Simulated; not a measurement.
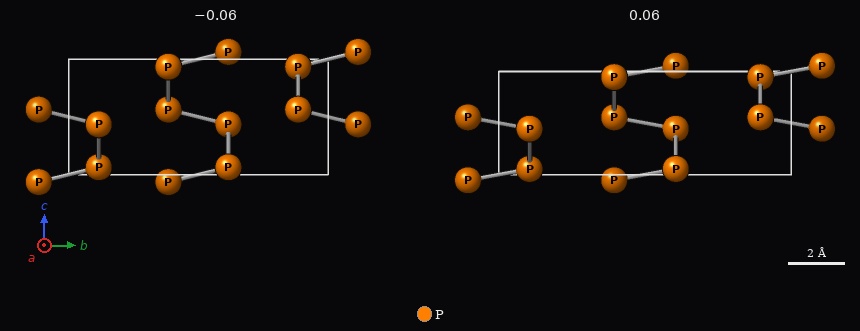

A crystal of P (set up in Cmce), under biaxial strain in the a–b plane (c and atoms relaxed), with energies (extrapolated to zero smearing) counted from the relaxed crystal, which is the row at zero. The picture shows the first and the last member. A ball-and-stick model of the cell of the calculation, seen along the a axis.

Computed with an electronic-structure code: DFT PBEsol+D3(BJ), scalar-relativistic, plane waves, PAW. Settings: plane-wave cutoff 420 eV; k-point mesh 10 × 4 × 10; occupations gaussian; smearing width 0.1 eV; no spin polarisation; force threshold 0.008 eV/Å.

```tsv
strain	energy (meV/atom)	a (Å)	b (Å)	c (Å)
−0.06	49.46	3.148	9.302	4.135
−0.04	20.92	3.215	9.500	4.004
−0.02	?	?	?	?
0.0	0.00	3.349	9.896	3.830
0.02	5.34	3.416	10.093	3.756
0.04	21.32	3.483	10.291	3.723
0.06	46.15	3.550	10.489	3.701
```

Estimate the missing row from the others, and compare with the calculation.

A parabola through three neighbouring rows (−0.06, −0.04, 0.0) gives, with Lagrange weights, (−0.3333)(49.46) + (1.0000)(20.92) + (0.3333)(0.00) = 4.43 meV/atom. The calculation gives 4.95 meV/atom (a = 3.282 Å, b = 9.698 Å, c = 3.919 Å). The estimate is 0.52 meV/atom too low. From the first member to the last: P–P 2.199 → 2.288 Å, P–P 2.218 → 2.246 Å.

The whole series:

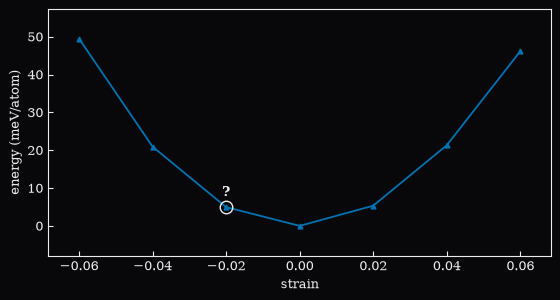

Wall-clock times with 8 atoms in the input, where recorded: PBEsol+D3(BJ) single point, 30 s; PBEsol+D3(BJ) cell relaxation (6 runs), 1.7 to 2.8 min each. They ran on one thread of Arm Neoverse V2. Launch command: `dft run input.yaml --threads 1 --pin off --max-ram 2560MiB --backend cpu --events-out ev --progress --plain --runs-dir out`. Each time covers all that its run computed. The hosts were shared, and the program was a development build.
